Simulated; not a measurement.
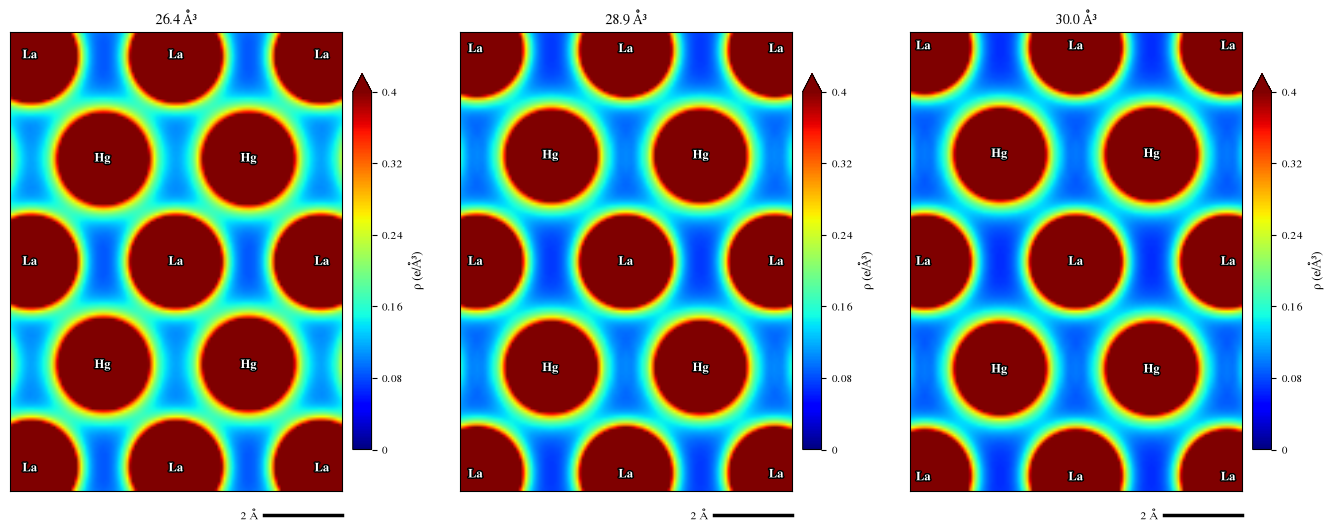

LaHg. The valence pseudo-density of cells scaled evenly to different volumes (given per atom above each panel), on the (101̄) plane of each (indices in the axes of the cell below), at one length scale and on one colour scale.

Computed without spin polarisation.

Computed with an electronic-structure code, DFT PBE, scalar-relativistic, plane waves, PAW.

The largest cell:

```
CELL_PARAMETERS angstrom
3.91581 0.00000 0.00000
0.00000 3.91581 0.00000
0.00000 0.00000 3.91581
ATOMIC_POSITIONS crystal
La 0.50000 0.50000 0.50000
Hg 0.00000 0.00000 0.00000
```

| volume (Å³/atom) | La–Hg contact in the plane (Å) | ρ at its midpoint (e/Å³) | pressure (GPa) | 
| --- | --- | --- | --- |
| 26.42 | 3.250 | 0.170 | 8.4 | 
| 27.32 | 3.286 | ? | ? | 
| 28.85 | 3.346 | 0.146 | 2.1 | 
| 30.02 | 3.391 | 0.136 | 0.0 | 

Q: Estimate the missing row, and compare with the calculation.

A: Over the known rows ln ρ falls by 1.58 per Å of La–Hg distance (a least-squares line), which gives 0.161 e/Å³ at 3.286 Å; the calculation gives 0.160 e/Å³. For the pressure, a straight line in volume between the neighbouring rows gives 6.1 GPa; the calculation gives 5.7, lower because pressure rises ever faster on compression.

Run times: 4 timed runs behind this (PBE single point; inputs of 2 atoms) took 5.2 to 26 s of wall time each, on one thread of Intel Xeon Platinum 8488C (Sapphire Rapids), where recorded. Launch command: `dft run input.yaml --threads 1 --pin off --max-ram 2560MiB --backend cpu --events-out ev --progress --plain --runs-dir out`. Some hosts were shared, and the program was a development build.
